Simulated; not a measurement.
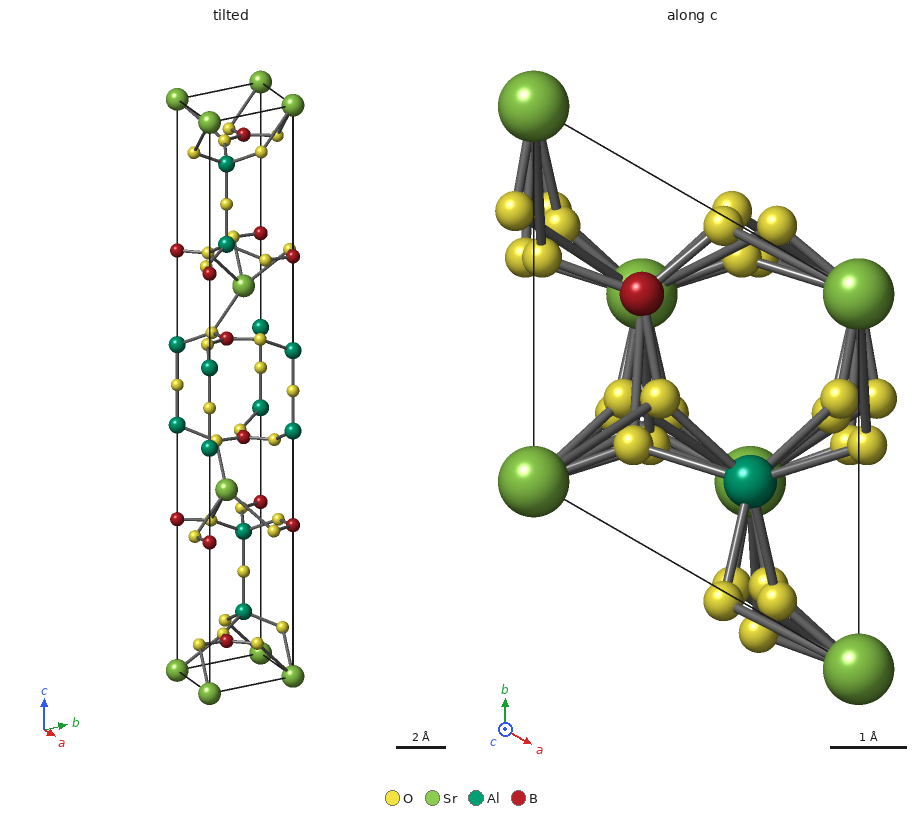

The image is a ball-and-stick drawing of a crystal, viewed slightly off an axis and along the c axis. One conventional unit cell is framed, with atoms on its boundary repeated.

SrAl2B2O7, space group R32 (No. 155), a = 4.96 Å, b = 4.96 Å, c = 24.21 Å, α = 90.00°, β = 90.00°, γ = 120.00°.

Setup: DFT, PAW plane waves, PBE; E_cut = 420 eV, k-points about 0.25 Å⁻¹ apart, Fermi-Dirac smearing of 0.1 eV, no spin polarisation.

> Is it conducting or gapped at this level?

An insulator at this level, with a gap of 4.02 eV on the k-mesh (the true edges may lie between mesh points, so the gap can be somewhat smaller).

> Would the cell expand or shrink if it could?

The computed pressure is -0.7 GPa (stretched: it would shrink).

About the cell: it is a structure as deposited in the Crystallography Open Database, scaled to 103.5 % of the listed volume, and it is unrelaxed. A calculation with the program used it as input.

At this level of theory the cell isn't at rest (force components up to 2.0 eV/Å), so its distances can differ from those at equilibrium, the more so the softer the solid.

Timing: the run behind this (12 atoms in its input) took 1.8 min on one thread (processor not recorded). The program was a development build.
